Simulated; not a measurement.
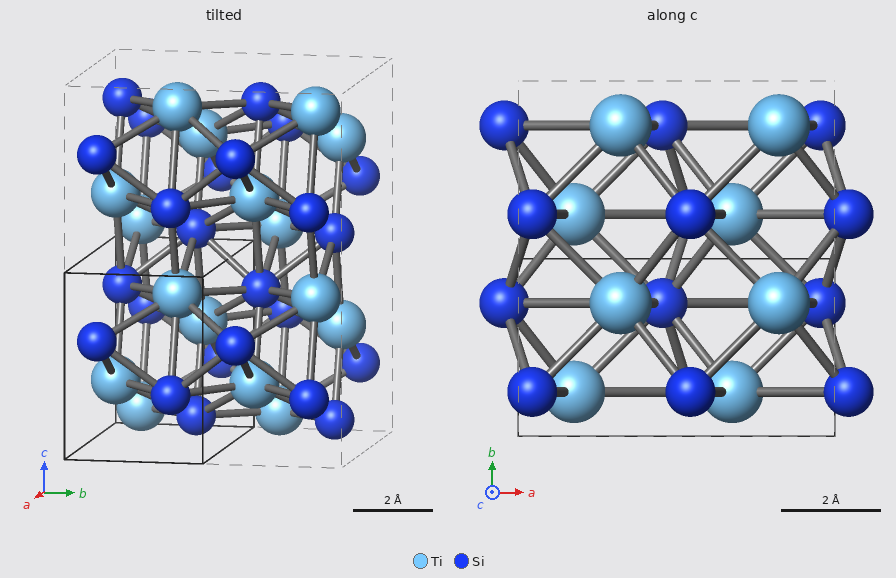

Drawn in the ball-and-stick manner and seen slightly off an axis and along the c axis. A 1×2×2 array of cells is drawn; the conventional unit cell has the solid edges.

Notes on the structure:

The solid is TiSi. The structure has Pnma (No. 62) symmetry and a primitive orthorhombic lattice. Atoms per cell: 8 (4 Ti, 4 Si). Each Ti atom is coordinated by seven Si at about 2.5 to 2.7 Å. The Si atoms are each bonded to seven Ti and two Si (about 2.5 to 2.7 Å to Ti, 2.4 Å to Si). Some metal-metal contacts may not be counted. The bonds build a three-dimensional framework.

The structure was taken from a structure listed in the Materials Project. The cell was then strained or its atoms displaced on purpose. A calculation with the program used it as input.

At this level of theory the run's own cell isn't at rest (compressed, at 4 GPa), so its distances can differ from those at equilibrium, the more so the softer the solid.

Run time: the PBEsol single point behind this (8 atoms in its input) took 44 s on 2 threads of Arm Neoverse N1, with a peak memory of 0.69 GiB. The host was shared, and the program was a development build.
